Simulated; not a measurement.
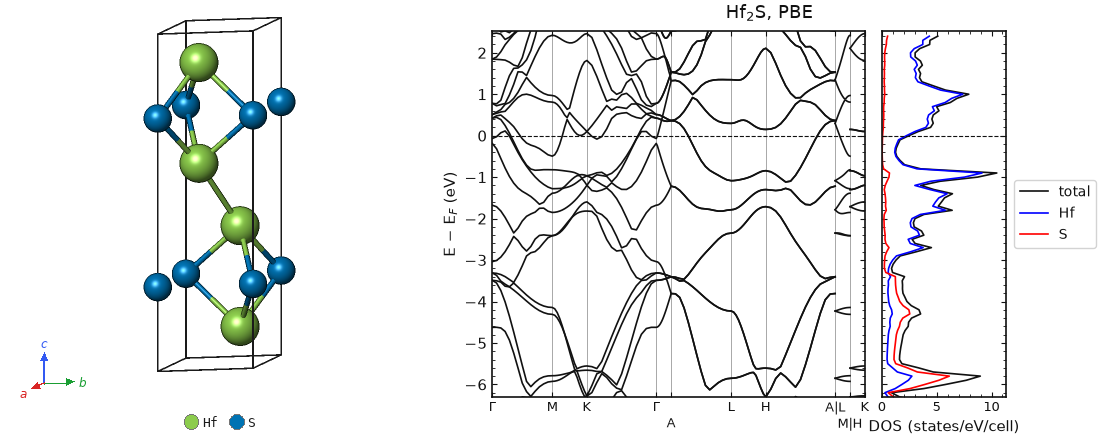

Band structure and density of states, beside the structure. Energies are counted from the Fermi level. The partial curves are projected on Löwdin-orthogonalised atomic shells.

Calculation on Hf₂S, space group P6_3/mmc, 6 atoms in the cell.

Computed with an electronic-structure code: DFT PBE, scalar-relativistic, plane waves, PAW, no spin polarisation, 12×12×4 k mesh, 420 eV cutoff, Gaussian smearing of 0.1 eV.

### Metal, semiconductor or insulator?

A metal: 3 bands cross the Fermi level along this path.

### What is the density of states at the Fermi level?

The density of states at the Fermi level isn't well fixed here: it changes fast, and within 0.3 eV it runs from 1.3 to 4.7 per eV and cell.

### By band count a gap could open at this filling. What closes it?

The last band that the electron count would fill rises to 0.45 eV above the Fermi level between K and Γ, leaving holes there, and the next band dips to 0.49 eV below it at M, holding electrons: an overlap of 0.94 eV.

### Which levels at Γ lie nearest to the Fermi level?

At Γ the nearest levels lie 0.07 eV below and 0.42 eV above the Fermi level.

Spin-orbit coupling is left out, which matters for Hf.

Timing: a run of the PBE single point behind this (6 atoms in its input) needed 3.2 min on one thread of Intel Xeon Platinum 8175M (Skylake/Cascade Lake). Launch command: `dft run input.yaml --threads 1 --pin off --max-ram 2560MiB --backend cpu --events-out ev --progress --plain --runs-dir out`. The host was shared, so the time is rough. The program was a development build.
